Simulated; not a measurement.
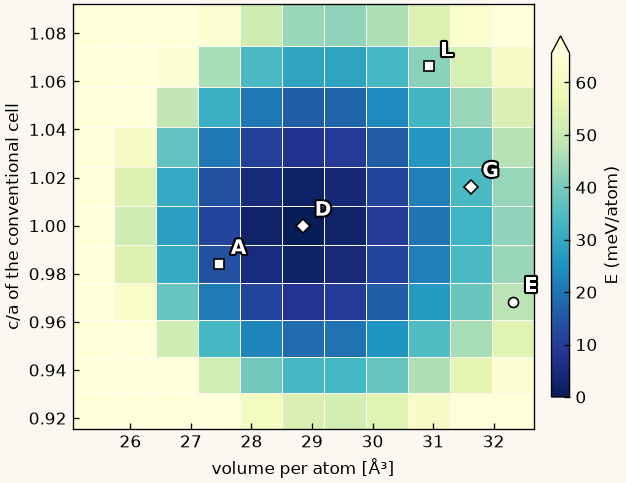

PbSe (Fm-3m, No. 225; 2 atoms in the cell). The energy is mapped over volume and the cell's shape. Coordinates scanned: (1) volume per atom; (2) c/a of the conventional cell. Nothing is relaxed (symmetry fixes all fractional coordinates). Grid: 11 × 11 points. Points are written as (first, second). Energies: meV/atom, counted from the lowest grid point. The D3 coefficients switch with the coordination numbers inside this range, which puts artificial structure into the map. All numbers below come from DFT PBE+D3(BJ), scalar-relativistic, plane waves, PAW. Settings: cutoff 420 eV, k-mesh 10×10×10, gaussian smearing 0.03 eV, no spin polarisation.

Drawn: one coloured cell a grid point, one colour for all values above the top of the scale, lettered points.

Question: Is D the lowest point of the computed grid?

Answer: Yes. D, at (28.85 Å³, 1.000), has the lowest energy of the grid.

Question: Rank the lettered points by energy, lowest first.

Answer: D (0 meV/atom), A (14 meV/atom), G (34 meV/atom), L (42 meV/atom), E (48 meV/atom).

Question: Which space group has the cell at each letter?

Answer: A: I4/mmm; D: Fm-3m; E: I4/mmm; G: I4/mmm; L: I4/mmm.

The run behind this (2 atoms in its input) took 6.7 min of wall time on one thread of Intel Xeon Platinum 8559C (Emerald Rapids). The command was `dft run input.yaml --threads 1 --pin off --max-ram 2048MiB --backend cpu --events-out ev --progress --plain --runs-dir out`. The host was shared with other jobs. The program was a development build.
